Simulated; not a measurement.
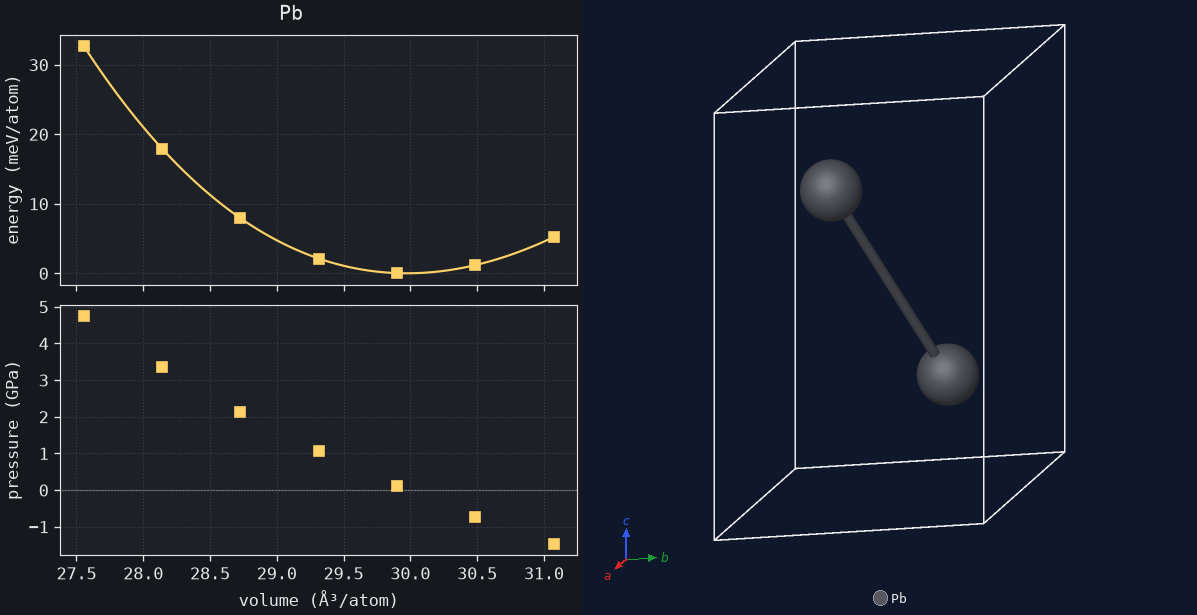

How it was computed, with an electronic-structure code: plane-wave DFT, no spin polarisation; energies at scaled volumes of the given cell, shape and fractions fixed, counted from the fit's minimum, third-order Birch-Murnaghan fit. Level: PBEsol.

| setting | value |
| --- | --- |
| k mesh | 9×9×5 |
| occupations | Fermi–Dirac |
| smearing width | 0.05 eV |
| potentials | built-in PAW |
| wave cutoff | 420 eV |
| density cutoff | 1680 eV |

Cell as given: a = 3.480 Å, b = 3.480 Å, c = 5.590 Å, α = 90.00°, β = 90.00°, γ = 120.00°; 2 atoms.

**Figure.** Energy and pressure against volume for Pb, space group P6_3/mmc (No. 194). The conventional cell is drawn beside the plot.

A third-order Birch–Murnaghan fit gives V0 = 29.97 Å³/atom, B0 = 44.7 GPa and B′ = 5.5. The energy is 32.70 meV/atom at volume 27.55 Å³/atom and 5.20 meV/atom at 31.07 Å³/atom; the lowest computed point is at volume 29.90 Å³/atom (0.03 meV/atom), in a single well. The pressure falls from 4.74 GPa at volume 27.55 Å³/atom to −1.46 GPa at 31.07 Å³/atom, and changes sign near 29.98 Å³/atom.

Note: spin-orbit coupling left out, heavy elements; the atomic fractions, and in a volume scan the shape, are frozen while scaling, which makes layered, chain and framework solids too stiff.

Run time: the PBEsol equation of state behind this (2 atoms in its input) took 11 s of wall time on 2 threads of Intel Xeon at 2.7 GHz. The host was shared, so the time is rough. The program was a development build.
